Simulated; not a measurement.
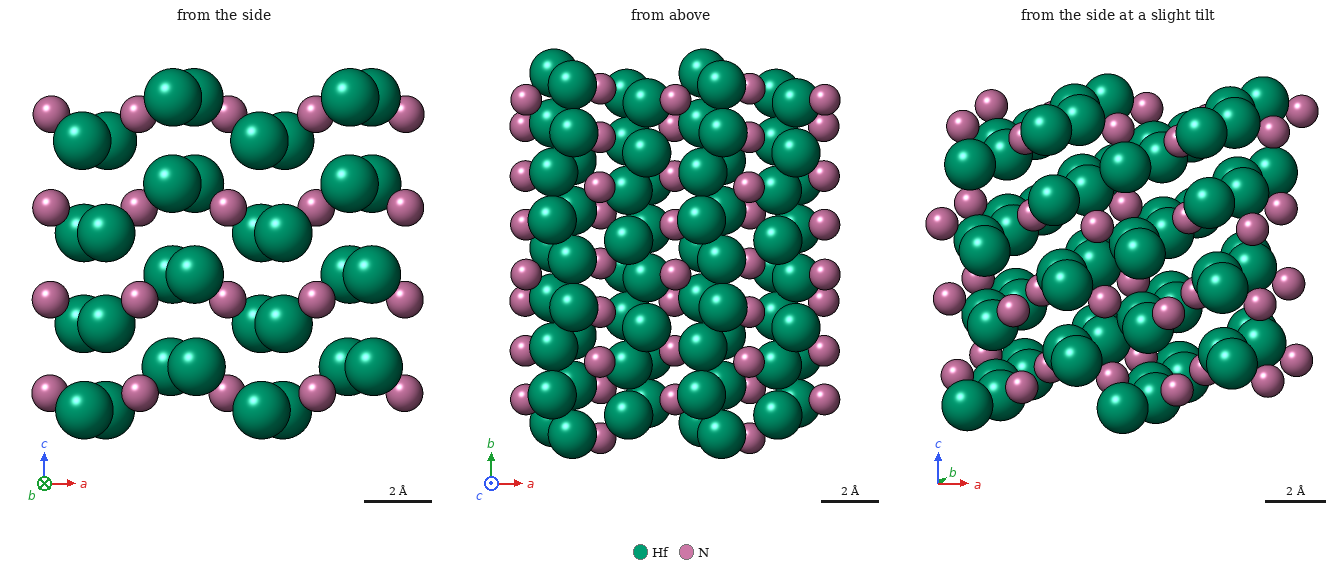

A spheres-only picture of a periodic slab, seen from the side, from above and from the side at a slight tilt. The surface normal points up in side views; the vacuum is left out. 2×2 cells are drawn in the plane, with atoms at the edges repeated.

The cell holds 16 Hf, 8 N. The slab was cut from bulk Hf2N (P4_2/mnm).

How far apart are the outermost atoms along the normal?

About 9 Å from the lowest to the highest atom.

Give the Miller indices of the face.

(1 0 1).

Setup: DFT PBEsol, scalar-relativistic, plane waves, PAW; wavefunction cutoff 420 eV, 7×6×1 k-mesh, Gaussian smearing of 0.1 eV, no spin polarisation.

How much energy takes an electron from the Fermi level to the vacuum on each side?

3.25 eV on both faces.

It goes back to a structure based on an entry of the Materials Project, from which, or from its relaxed cell, a slab was cut. The atoms were relaxed in a fixed cell with the program, DFT PBEsol, scalar-relativistic, plane waves, PAW.

The PBEsol relaxation behind this (24 atoms in its input) needed 17 min of wall time on 2 threads of Intel Xeon 6975P-C (Granite Rapids), with a peak memory of 3.8 GiB. The host was shared, so the time is rough. The program was a development build.
